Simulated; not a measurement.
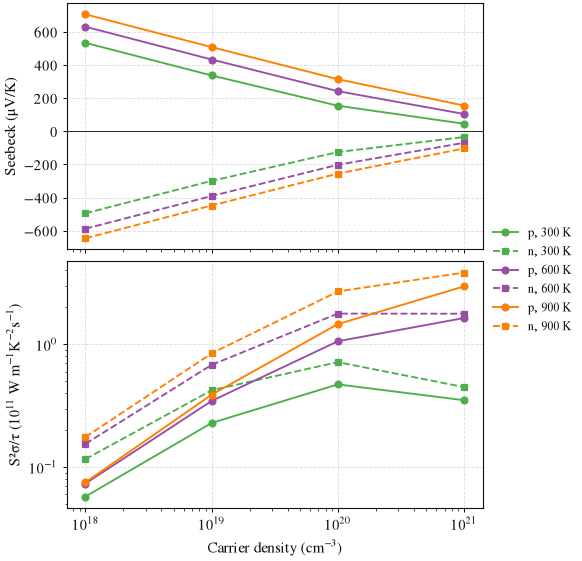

Describe the figure.

Seebeck coefficient and power factor over the relaxation time against doping (rigid bands, constant relaxation time, mean of three directions). System: TlIO3, space group R3m (No. 160), 5 atoms in the cell. Level of theory: DFT PBE, scalar-relativistic, plane waves, PAW, no spin polarisation, 6×6×6 k mesh, 420 eV cutoff.

At 300 K and 10¹⁹ cm⁻³ the Seebeck coefficient is 337 μV/K for holes and −299 μV/K for electrons. At 300 K it goes from 534 to 46 μV/K for holes and from −494 to −34 μV/K for electrons between 10¹⁸ cm⁻³ and 10²¹ cm⁻³, so its size falls as carriers are added. At 10¹⁹ cm⁻³ the hole value goes from 337 to 508 μV/K on heating to 900 K. The largest power factor over τ is for n type at 10²¹ cm⁻³ and 900 K, about 3.8 × 10¹¹ W m⁻¹ K⁻² s⁻¹.

The bands are interpolated from a finite k mesh, so the values are approximate.

Time and hardware: the run behind this (5 atoms in its input, 3 SCF iterations) took 2.4 min on 2 threads (processor not recorded). The program was a development build.
